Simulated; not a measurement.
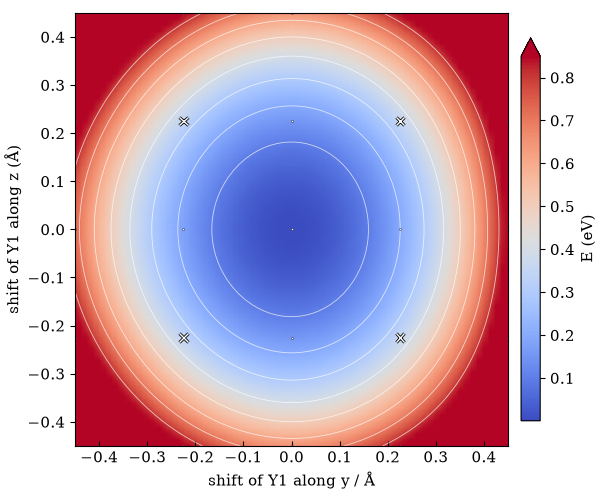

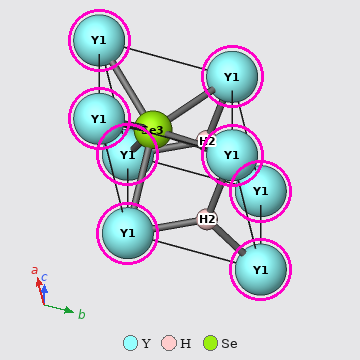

Energy landscape of YHSe (P-6m2, No. 187; 3 atoms in the cell). Atom Y1 is moved over a plane while all other atoms and the cell stay fixed (its periodic images move with it) (x along [1 0 0], y along [1 2 0], z along [0 0 1] of the conventional cell). First axis: shift of Y1 along y. Second axis: shift of Y1 along z. Grid: 5 × 5 points; 13 points were computed and 8 follow by symmetry. At 4 points there is no value. Energies are in eV per cell, from the lowest grid point. The reference cell is the one listed in the database, not relaxed at this level. These are results of an electronic-structure code, DFT PBE, scalar-relativistic, plane waves, PAW, not measurements. Settings: cutoff 420 eV, k-mesh 9×9×8 in the order of the run's cell vectors, gaussian smearing 0.05 eV, no spin polarisation.

The picture shows a smooth colour map with a few white contour lines, crosses at grid points without a value, dots at the grid points, one colour for all values above the top of the scale. Between grid points the surface is interpolated. The second picture is the structure at the lowest point

Q: What does the map say about the system?

A: The lowest grid point is at shift of Y1 along y = 0.000 Å, shift of Y1 along z = 0.000 Å. It is the only kind of minimum in the scanned range. The highest grid point, shift of Y1 along y = −0.450 Å, shift of Y1 along z = −0.450 Å, lies 1.62 eV above the lowest. Near the minimum the curvatures are about 5.8 and 7.2 eV/Å² along the soft and the stiff direction.

Grid values (eV):

```
shift of Y1 along z ↓, shift of Y1 along y →  −0.450  −0.225  0.000  0.225  0.450
                                       0.450    1.62    0.87   0.65   0.86   1.53
                                       0.225    0.94       –   0.15      –   1.04
                                       0.000    0.73    0.18   0.00   0.20   0.89
                                      −0.225    0.94       –   0.15      –   1.04
                                      −0.450    1.62    0.87   0.65   0.86   1.53
```
